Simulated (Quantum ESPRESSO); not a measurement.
# A series of single points on CuAu

System: CuAu (2 atoms in the cell).
Method: Kohn-Sham DFT of a periodic cell, LDA, GBRV 1.5 LDA, no spin polarisation (Quantum ESPRESSO 7.5).

The 7 runs differ only in the geometry, by an even scaling of the cell at fixed fractional positions. The structure derives from a Materials Project entry.

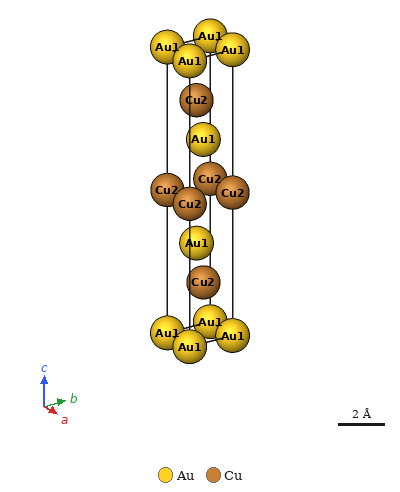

Figure 1. The structure of run 4 (spheres-only view of the cell 3 times as large as that of the calculation, set on its symmetry axes, seen slightly off an axis; atoms are numbered from 1 in the order of the input). An atom can appear more than once, as a periodic image.

**Input of run 4**
```
&CONTROL
  calculation = 'scf'
  prefix = 'pwscf'
  outdir = './tmp'
  pseudo_dir = './pseudo'
  tstress = .true.
  disk_io = 'nowf'
/
&SYSTEM
  ibrav = 0
  nat = 2
  ntyp = 2
  ecutwfc = 56
  ecutrho = 448
  nbnd = 22
  occupations = 'smearing'
  smearing = 'fd'
  degauss = 0.00367493
/
&ELECTRONS
  conv_thr = 4d-10
  electron_maxstep = 120
  mixing_beta = 0.5
/
ATOMIC_SPECIES
Au   196.9666 au_lda_v1.uspp.F.UPF
Cu    63.5460 cu_lda_v1.2.uspp.F.UPF
CELL_PARAMETERS angstrom
   1.4430568479    0.8331492596    4.2561707609
  -1.4430568479    0.8331492596    4.2561707609
   0.0000000000   -1.6662985192    4.2561707609
ATOMIC_POSITIONS crystal
Au     0.0000000000    0.0000000000    0.0000000000
Cu     0.5000000000    0.5000000000    0.5000000000
K_POINTS automatic
11 11 11 0 0 0
```

Command:
```bash
OMP_NUM_THREADS=1 mpirun -n 2 pw.x -nk 2 -in pw.in > pw.out
```

Run 6 differs from it as follows:
```diff
-   1.4430568479    0.8331492596    4.2561707609
-  -1.4430568479    0.8331492596    4.2561707609
-   0.0000000000   -1.6662985192    4.2561707609
+   1.4620466157    0.8441130071    4.3121794307
+  -1.4620466157    0.8441130071    4.3121794307
+   0.0000000000   -1.6882260143    4.3121794307
```

**Results, with one run withheld**

| run | volume per atom (Å³) | free energy per atom, from the lowest run given (meV) | pressure (GPa) |
| --- | --- | --- | --- |
| 1 | 14.430 | 0.00 | −4.61 |
| 2 | 14.737 | 11.56 | −7.84 |
| 3 | 15.044 | 28.88 | −10.60 |
| 4 | 15.351 | 51.18 | −13.03 |
| 5 | 15.658 | 77.80 | −15.14 |
| 6 | 15.965 | ? | ? |
| 7 | 16.272 | 141.65 | −18.45 |

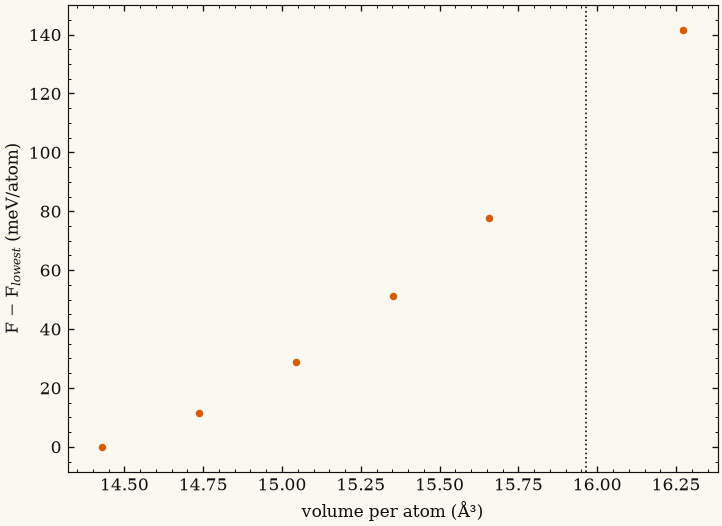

Figure 2. Free energy per atom of the runs given; the dotted line marks run 6.

What should run 6 give?

A cubic polynomial in V^(−2/3) (the Birch–Murnaghan form), fitted to the 6 runs given, misses them by under 0.01 meV per atom. With x = V^(−2/3) − 0.16276 Å⁻², it reads F = 41.786 − 10427 x + 5.5658e+05 x² + 2.7209e+06 x³ (meV per atom). At run 6 it gives 108.12 meV per atom, and the run itself gives 108.12. The slope of the fit gives a pressure −dF/dV of −16.70 GPa there, and the run prints −16.88 GPa. The two needn't agree exactly: the fit is approximate, and the printed stress carries an error of its own. The fit has no minimum inside this range.

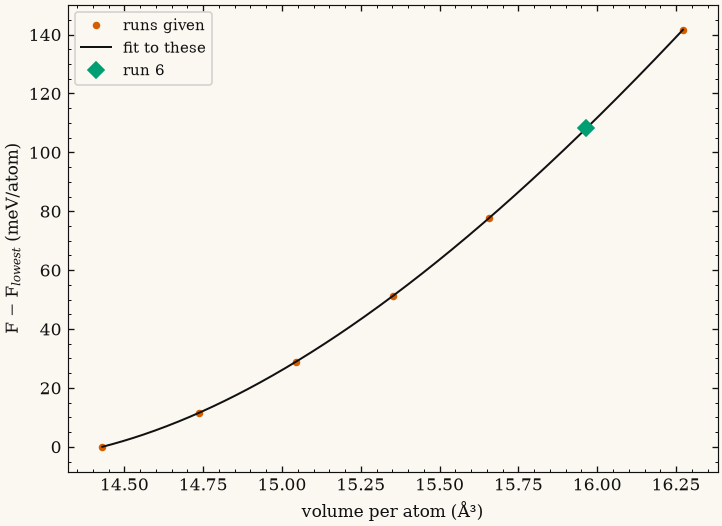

Figure 3. The fit and the withheld run.

**Some lines of the output (run 6)**
```
[...]
     total energy              =    -518.38387158 Ry
     total energy              =    -518.44532817 Ry
     total energy              =    -518.44686749 Ry
     total energy              =    -518.44713318 Ry
     total energy              =    -518.44739821 Ry
     total energy              =    -518.44741231 Ry
     total energy              =    -518.44741234 Ry
     total energy              =    -518.44741299 Ry
     total energy              =    -518.44741302 Ry
     the Fermi energy is    13.4944 ev
!    total energy              =    -518.44741302 Ry
     The total energy is F=E-TS. E is the sum of the following terms:
     Computing stress (Cartesian axis) and pressure
          total   stress  (Ry/bohr**3)                   (kbar)     P=     -168.83
```

Notes: Spin–orbit coupling is left out, which matters for Au.

Run times: 7 timed runs behind this (LDA single point; inputs of 2 atoms) took 1.9 to 2.3 min of wall time each (median 2.1 min), on 2 MPI ranks of Arm Neoverse V1. The hosts were shared, so the times are rough.
